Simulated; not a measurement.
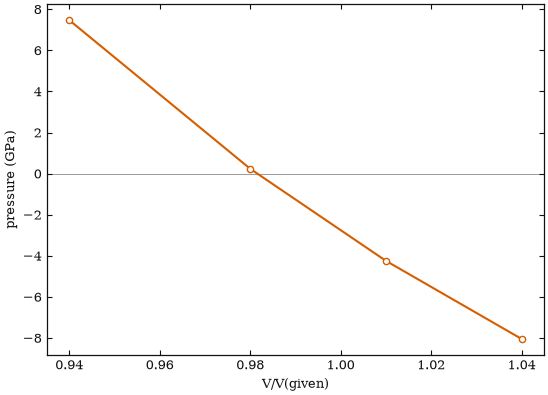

The figure shows the pressure against V/V(given).

Method: periodic Kohn-Sham DFT of a crystal at fixed atoms, scaled to the stated factor times the given cell; pressure positive in compression, energy less spherical unpolarised free atoms. Level: PBEsol.

Question: For which of these solids was it computed?
A. MgTe, P6_3mc (No. 186), 33.0 Å³/atom
B. ScCuO₂, R-3m (No. 166), 12.8 Å³/atom
C. AgB₂, P6/mmm (No. 191), 8.4 Å³/atom

Answer: B, ScCuO₂: pressure from −8.0 GPa to 7.5 GPa. The others give: AgB₂, pressure from 27.6 GPa to 62.9 GPa; MgTe, pressure from −0.932 GPa to 3.106 GPa.

For AgB₂, limits of the calculation: field gradient without spin-orbit coupling on heavy atoms; no gap: field gradients move with the k mesh; the volumes run don't bracket the minimum of the energy, so any equilibrium value is extrapolated; shape and atomic fractions are frozen while scaling, which makes layered, chain and framework solids too stiff.

For MgTe, limits of the calculation: field gradient without spin-orbit coupling on heavy atoms; no spin-orbit coupling on heavy atoms; shape and atomic fractions are frozen while scaling, which makes layered, chain and framework solids too stiff.

For ScCuO₂, limits of the calculation: shape and atomic fractions are frozen while scaling, which makes layered, chain and framework solids too stiff.

Cost: 13 timed runs behind this (inputs of 3 to 4 atoms) took 15 s to 3.9 min of wall time each (median 44 s), on one thread of various Arm Neoverse and Intel Xeon processors. Launch command: `dft run input.yaml --threads 1 --pin off --max-ram 4096MiB --backend cpu --events-out ev --progress --plain --runs-dir out`. The hosts were shared, and the program was a development build.
